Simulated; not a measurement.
**Al2O3: a changed input and its effect**

System: Al2O3 (10 atoms in the cell).
Method of run A: DFT, HSE06, plane waves, PAW, no spin polarisation.

The structure derives from an entry of the Crystallography Open Database. The geometry comes from this level: r2SCAN. Text and figures count atoms from 1; the logs count them from 0 in places.

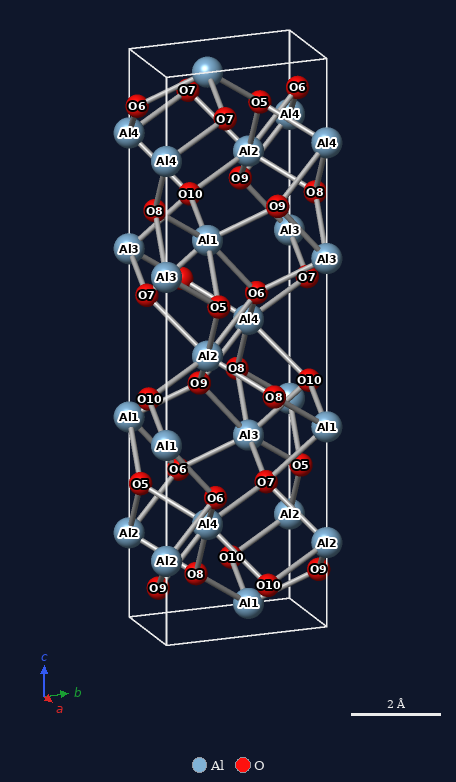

**Figure 1.** The input geometry (ball-and-stick view of the cell 3 times as large as that of the calculation, set on its symmetry axes, seen slightly off an axis; atoms are numbered from 1 in the order of the input). Near neighbours in the crystal (not all of them lie inside the picture): Al has 6 O at 1.86 to 1.97 Å; O has 4 Al at 1.86 to 1.97 Å.

### Input, run A
```yaml
crystal:
  lattice:
    - [2.3793212207, 1.3737017472, 4.3317945566]
    - [-2.3793212207, 1.3737017472, 4.3317945566]
    - [0.0, -2.7474034945, 4.3317945566]
  atoms:
    - { symbol: Al, position: [0.3519098052, 0.3519098052, 0.3519098052] }
    - { symbol: Al, position: [0.1480901948, 0.1480901948, 0.1480901948] }
    - { symbol: Al, position: [0.6480901948, 0.6480901948, 0.6480901948] }
    - { symbol: Al, position: [0.8519098052, 0.8519098052, 0.8519098052] }
    - { symbol: O, position: [0.5563680095, 0.9436319905, 0.25] }
    - { symbol: O, position: [0.25, 0.5563680095, 0.9436319905] }
    - { symbol: O, position: [0.9436319905, 0.25, 0.5563680095] }
    - { symbol: O, position: [0.4436319905, 0.0563680095, 0.75] }
    - { symbol: O, position: [0.75, 0.4436319905, 0.0563680095] }
    - { symbol: O, position: [0.0563680095, 0.75, 0.4436319905] }
kpoints:
  mp_grid: { grid: [4, 4, 4] }
  band_path:
    path:
      - [0.0, 0.0, 0.0]
      - [0.5, 0.5, 0.5]
      - [0.7662896386, 0.2337103614, 0.5]
      - [0.5, -0.2337103614, 0.2337103614]
      - [0.5, 0.0, 0.0]
      - [0.3668551807, -0.3668551807, 0.0]
      - [0.6331448193, 0.0, 0.3668551807]
      - [0.5, 0.0, 0.5]
    npoints: 1
hamiltonian:
  xc: hse06
scf:
  occupations: { method: fixed }
  n_extra_bands: 6
output:
  forces: true
  stress: true
  eigenvalues: true
```

Launched with:
```bash
dft run input.yaml --threads 4 --pin off --max-ram 9216MiB --backend cpu --events-out ev --progress --plain --runs-dir out
```

Hardware: 4 threads of Arm Neoverse V1, 24 GiB of memory available, shared host.

### Output, shortened to warnings, some set-up lines, iterations and results (run A)
```
Warning: output.stress: scf.convergence.dr2_threshold = 1e-7 eV (the SCF's general default) is looser than the 1e-9 eV advised for a printed stress (1e-10 eV for each atom of the cell: 10). What an SCF threshold leaves in a stress goes as its square root, and in the free energy as the threshold itself, and one threshold admits the most on a small cell: of the crystals measured, under no hybrid …
Warning: output.stress: scf.exx.energy_threshold = 1e-6 eV is looser than the 1e-7 eV advised for a stress under a hybrid functional (1e-8 eV for each atom of the cell: 10). Every SCF of the exchange loop can meet its threshold on dr2 while the loop round them stops early: no threshold on dr2 bounds what that leaves in the stress. Set scf.exx.energy_threshold to 1e-7 eV or tighter. The threshold …
Basis set: ecut = 420 eV, 1653 PW (Γ), exchange–correlation on 72×72×72 points (8 copies of the dense FFT grid, shifted against one another)
Symmetry: 12 space group operations
k-points: 13 of 64
Initial density: superposition of atomic densities (neutral atoms: chi_scale 0, normalization atom), corrected by the library's trained network
[...]
SCF iter   1: F=—  HF=-5569.550029 eV  |F-HF|=—  |Δ(HF+E_count)|=         —  Δρ=1.58e-3  dr2=8.63e-4  ethr=1.77e-3  ⟨swp⟩=2.0  Hψ=2971  notcnv=0
SCF iter   2: F=-5569.552137 eV  HF=-5569.551579 eV  |F-HF|=5.58e-4  |Δ(HF+E_count)|=   1.55e-3  Δρ=7.61e-4  dr2=1.10e-4  ethr=1.80e-6  ⟨swp⟩=5.6  Hψ=1383  notcnv=0  defer=4
SCF 1 stopped early in 2 iterations: F = -5569.552137 eV  dr2 = 1.10e-4
SCF iter   1: F=—  HF=-5570.991825 eV  |F-HF|=—  |Δ(HF+E_count)|=         —  Δρ=7.55e-3  dr2=2.43e-2  ethr=2.30e-6  ⟨swp⟩=8.2  Hψ=2149  notcnv=0
SCF iter   2: F=—  HF=-5570.982390 eV  |F-HF|=—  |Δ(HF+E_count)|=   9.44e-3  Δρ=3.85e-3  dr2=5.30e-3  ethr=2.30e-6  ⟨swp⟩=4.1  Hψ=1380  notcnv=0
[... 6 lines ...]
SCF iter   1: F=—  HF=-5570.995067 eV  |F-HF|=—  |Δ(HF+E_count)|=         —  Δρ=3.01e-5  dr2=1.99e-7  ethr=2.11e-7  ⟨swp⟩=3.9  Hψ=946  notcnv=0
SCF iter   2: F=—  HF=-5570.995068 eV  |F-HF|=—  |Δ(HF+E_count)|=   6.07e-7  Δρ=1.86e-5  dr2=1.50e-7  ethr=3.68e-10  ⟨swp⟩=6.5  Hψ=1694  notcnv=0  defer=26
SCF iter   3: F=—  HF=-5570.995068 eV  |F-HF|=—  |Δ(HF+E_count)|=   1.60e-8  Δρ=4.19e-6  dr2=5.56e-9  ethr=3.01e-10  ⟨swp⟩=3.8  Hψ=1128  notcnv=0
SCF iter   4: F=-5570.995068 eV  HF=-5570.995068 eV  |F-HF|=1.42e-9  |Δ(HF+E_count)|=   2.84e-8  Δρ=2.01e-6  dr2=1.61e-9  ethr=8.07e-12  ⟨swp⟩=6.4  Hψ=1437  notcnv=0  defer=15
SCF 3 converged in 4 iterations: F = -5570.995068 eV  dr2 = 1.61e-9
  Residual-converged pass: ⟨swp⟩=2.0  Hψ=780  notcnv=0  max |occ|·‖R‖ = 9.3e-7 eV (tolerance 9.9e-7 eV)  dr2=1.64e-9  dr2_onsite=2.01e-10  max |Δocc| = 0.0e0
hybrid outer 2: dexx = +1.890e-7 eV, tail = 7.82e-9 eV, Δε = 1.10e-3 eV (about 2.47e-5 eV left of the loop's levels), ΔF = 2.44e-3 eV/Å (tail 1.98e-4)
NSCF: frozen V_eff on 8 k-points
hybrid SCF converged: 2 outer / 11 inner (+2 warm-up), last move |dexx| = 1.89e-7 eV, tail = 7.82e-9 eV
Stability not checked: this state was not tested for a lower state beside it, because the functional holds exact exchange (a hybrid, or Hartree-Fock), whose exchange loop this test does not read (fock_operator; see scf.lower_state_search)
Free energy (F): -5570.995068 eV
Frozen-core exchange: fock
Harris-Foulkes:  -5570.995068 eV  (|F-HF|=1.42e-9)
Internal energy: -5570.995068 eV  (E = F + TS)
E sigma→0 (E₀):  -5570.995068 eV
Fermi energy:    6.469481 eV
--- Per-component energies (eV) ---
  E_band       = -19.602340
  E_kinetic    = 1190.906181
  E_local      = -1979.762388  (includes V_loc(G=0)·N_el)
  E_nonlocal   = 316.427735
  E_hartree    = 737.306361
  E_xc         = -494.695894
  E_vxc        = -557.572489  (∫ρ·V_xc dr)
  E_exx        = -136.407759  (= α·E_x^exact, valence–valence)
  E_paw        = -2806.575586  (= ΣΔE_a)
  E_vpaw       = -191.411257  (= ΣTr[D̂ρ^β])
  E_aug_tail   = 0.015021  (compensation charges beyond the density's cutoff)
  E_ewald      = -2397.869386
  E_core_change = -0.339352  (= ΣΔE_core)
  E_smearing   = -0.000000  (= −TS)
  E_closure    = 0.000001  (closes the sum)
  Σ components = -5570.995068   (vs F -5570.995068, Δ=0.00e0)
--- Forces (eV/Å), atoms counted from 1 ---
  atom   1  Al     0.00000000     0.00000000    -0.01760751
  atom   2  Al     0.00000000    -0.00000000     0.01760751
  atom   3  Al    -0.00000000    -0.00000000     0.01760751
  atom   4  Al    -0.00000000     0.00000000    -0.01760751
  atom   5  O     -0.02644239     0.00000000     0.00000000
  atom   6  O      0.01322120    -0.02289978    -0.00000000
  atom   7  O      0.01322120     0.02289978     0.00000000
  atom   8  O      0.02644239     0.00000000     0.00000000
  atom   9  O     -0.01322120     0.02289978     0.00000000
  atom  10  O     -0.01322120    -0.02289978    -0.00000000
  max |Σ_I F_I| component: 6.94e-18 eV/Å
--- Stress (GPa, compression-positive) ---
       -0.997132       0.000000       0.000000
        0.000000      -0.997132      -0.000000
        0.000000      -0.000000      -0.979165
  P = ⅓ Tr σ = -0.9911 GPa (-9.911 kbar)
```

For run B the input was changed thus:
```diff
-  mp_grid: { grid: [4, 4, 4] }
+  mp_grid: { grid: [6, 6, 6] }
-  xc: hse06
+  xc: lda
```

What does this change do to the results?

The total energies belong to different methods, so their difference says nothing on which is more stable or more accurate. The gap on the mesh goes from 8.11 to 6.18 eV. The pressure goes from −0.99 to −5.09 GPa. The largest force goes from 0.026 to 0.071 eV/Å. The functional changes from HSE06 to LDA. The SCF takes 6 iterations against 13. The irreducible k-points go from 13 to 32.

### Output, shortened to warnings, some set-up lines, iterations and results (run B)
```
Basis set: ecut = 420 eV, 1653 PW (Γ)
Symmetry: 12 space group operations
k-points: 32 of 216
Initial density: superposition of atomic densities (neutral atoms: chi_scale 0, normalization atom), corrected by the library's trained network
[...]
SCF iter   1: F=—  HF=-5399.895628 eV  |F-HF|=—  |Δ(HF+E_count)|=         —  Δρ=1.72e-2  dr2=2.17e-1  ethr=1.77e-3  ⟨swp⟩=5.6  Hψ=4014  notcnv=0  defer=110
SCF iter   2: F=—  HF=-5399.830574 eV  |F-HF|=—  |Δ(HF+E_count)|=   6.51e-2  Δρ=3.95e-3  dr2=5.70e-3  ethr=4.51e-4  ⟨swp⟩=2.2  Hψ=1788  notcnv=0  defer=125
SCF iter   3: F=—  HF=-5399.829071 eV  |F-HF|=—  |Δ(HF+E_count)|=   1.50e-3  Δρ=1.95e-3  dr2=1.67e-3  ethr=1.19e-5  ⟨swp⟩=2.3  Hψ=1162  notcnv=0  defer=128
SCF iter   4: F=—  HF=-5399.828451 eV  |F-HF|=—  |Δ(HF+E_count)|=   6.20e-4  Δρ=1.35e-4  dr2=1.01e-5  ethr=3.48e-6  ⟨swp⟩=2.9  Hψ=1594  notcnv=0  defer=128
SCF iter   5: F=—  HF=-5399.828449 eV  |F-HF|=—  |Δ(HF+E_count)|=   1.47e-6  Δρ=1.69e-5  dr2=1.84e-7  ethr=2.10e-8  ⟨swp⟩=2.1  Hψ=1571  notcnv=0  defer=116
SCF iter   6: F=-5399.828449 eV  HF=-5399.828449 eV  |F-HF|=9.43e-10  |Δ(HF+E_count)|=   6.00e-9  Δρ=2.47e-6  dr2=5.87e-9  ethr=2.08e-10  ⟨swp⟩=14.1  Hψ=5311  notcnv=0
SCF 1 converged in 6 iterations: F = -5399.828449 eV  dr2 = 5.87e-9
NSCF: frozen V_eff on 8 k-points
SCF converged after 6 iterations
Free energy (F): -5399.828449 eV
Harris-Foulkes:  -5399.828449 eV  (|F-HF|=9.43e-10)
Internal energy: -5399.828449 eV  (E = F + TS)
E sigma→0 (E₀):  -5399.828449 eV
Fermi energy:    7.393479 eV
--- Per-component energies (eV) ---
  E_band       = 52.594650
  E_kinetic    = 1176.058453
  E_local      = -1977.781925  (includes V_loc(G=0)·N_el)
  E_nonlocal   = 338.506562
  E_hartree    = 724.667540
  E_xc         = -603.964567
  E_vxc        = -691.874733  (∫ρ·V_xc dr)
  E_paw        = -2660.264949  (= ΣΔE_a)
  E_vpaw       = -241.664641  (= ΣTr[D̂ρ^β])
  E_aug_tail   = 0.015427  (compensation charges beyond the density's cutoff)
  E_ewald      = -2397.869386
  E_core_change = 0.804395  (= ΣΔE_core)
  E_smearing   = -0.000000  (= −TS)
  E_closure    = 0.000000  (closes the sum)
  Σ components = -5399.828449   (vs F -5399.828449, Δ=0.00e0)
--- Forces (eV/Å), atoms counted from 1 ---
  atom   1  Al     0.00000000    -0.00000000     0.01364118
  atom   2  Al     0.00000000     0.00000000    -0.01364118
  atom   3  Al    -0.00000000     0.00000000    -0.01364118
  atom   4  Al    -0.00000000    -0.00000000     0.01364118
  atom   5  O     -0.07129204     0.00000000     0.00000000
  atom   6  O      0.03564602    -0.06174072    -0.00000000
  atom   7  O      0.03564602     0.06174072     0.00000000
  atom   8  O      0.07129204     0.00000000    -0.00000000
  atom   9  O     -0.03564602     0.06174072     0.00000000
  atom  10  O     -0.03564602    -0.06174072    -0.00000000
  max |Σ_I F_I| component: 1.39e-17 eV/Å
--- Stress (GPa, compression-positive) ---
       -5.035230       0.000000       0.000000
        0.000000      -5.035230       0.000000
        0.000000       0.000000      -5.212253
  P = ⅓ Tr σ = -5.0942 GPa (-50.942 kbar)
```

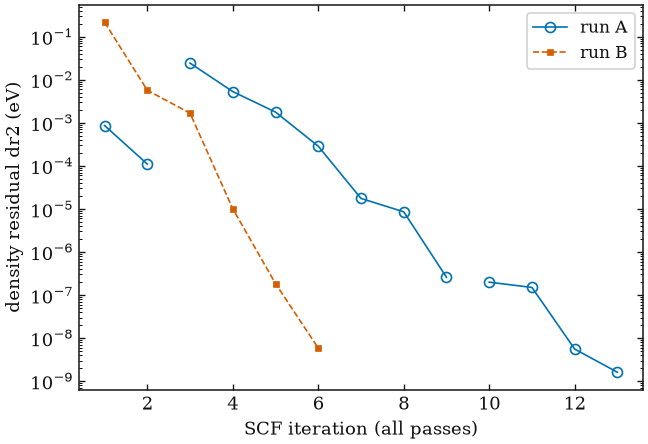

**Figure 2.** Convergence of the two runs: density residual dr2 against the SCF iteration. A break in a curve parts two SCF passes. Run A takes 13 iterations in all, and run B takes 6.

### The two runs side by side

| quantity | run A | run B |
| --- | --- | --- |
| outcome | converged | converged |
| free energy per atom (eV) | −557.0995 | −539.9828 |
| gap on the mesh (eV) | 8.11 | 6.18 |
| pressure (GPa) | −0.99 | −5.09 |
| largest force (eV/Å) | 0.026 | 0.071 |
| SCF iterations | 13 | 6 |
| irreducible k-points | 13 | 32 |
| plane waves at Γ | 1653 | 1653 |
| wall time (shared host) | 48 s | 1.7 s |

For run A: Warnings: the exchange loop's threshold is looser than advised for the stress; the SCF threshold is looser than advised for the printed stress. For run B: The cell is under a tension of 5.1 GPa at this level, so it is not at its volume of zero pressure.
